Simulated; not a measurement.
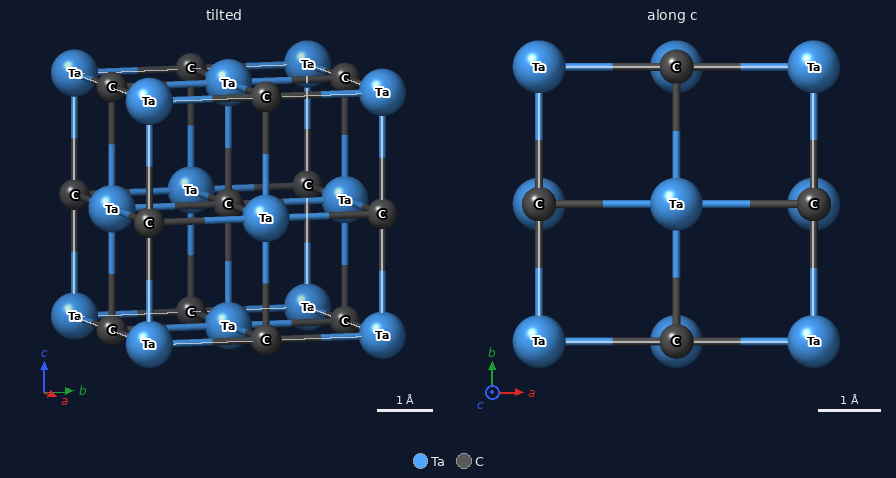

The figure gives a ball-and-stick picture of the atoms, viewed slightly off an axis and along the c axis. One conventional unit cell is framed, with atoms on its boundary repeated. Cell: a = 4.48 Å, b = 4.48 Å, c = 4.48 Å, α = 90.00°, β = 90.00°, γ = 90.00°.

Origin of the cell: a structure as deposited in the Crystallography Open Database. Earlier steps of the study may have refined or changed the cell and positions. The program was used for an electronic-structure calculation on it.

Explain the picture.

The stoichiometry is TaC. The atoms follow space group Fm-3m (No. 225); the Bravais lattice is face-centred cubic. It belongs to the family called rock salt (NaCl type). Cell content: 4 Ta, 4 C, that is 4 formula units. Each Ta has six C in an octahedral arrangement at about 2.2 Å. Each C has six Ta in an octahedral arrangement at about 2.2 Å. Not all metal-metal contacts are counted. The bonds build a three-dimensional framework.

Calculation details: unnamed code, DFT r2SCAN, scalar-relativistic, plane waves, PAW; a basis cut at 500 eV, k-points about 0.15 Å⁻¹ apart, Gaussian smearing of 0.1 eV, no spin polarisation.

What does the calculation say: metal or gapped?

A metal: bands cross the Fermi level.

What net charge does each kind of atom have (Bader)?

Ta +2.01 e; C -2.01 e.

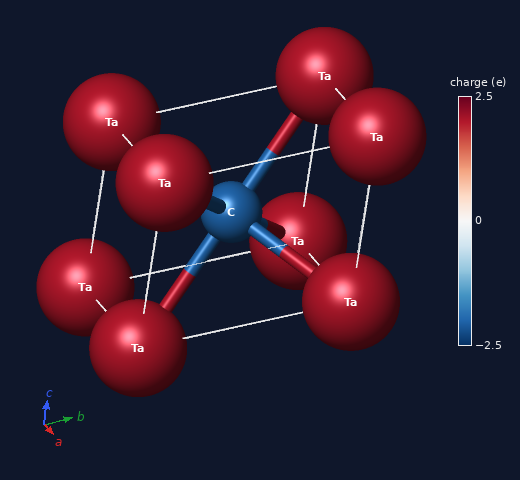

The atoms coloured by those charges. The run's cell of 2 atoms is drawn, so axes and origin can differ from the first picture.

Has the structure come to rest?

No. All forces vanish to within 0.01 eV/Å. The pressure is -3.0 GPa, so the cell would contract.

Cost: the r2SCAN single point behind this (2 atoms in its input) needed 49 s (wall time) on one thread of Arm Neoverse N1. Launch command: `dft run input.yaml --threads 1 --pin off --max-ram 2560MiB --backend cpu --events-out ev --progress --plain --runs-dir out`. The host was shared with other jobs. The program was a development build.
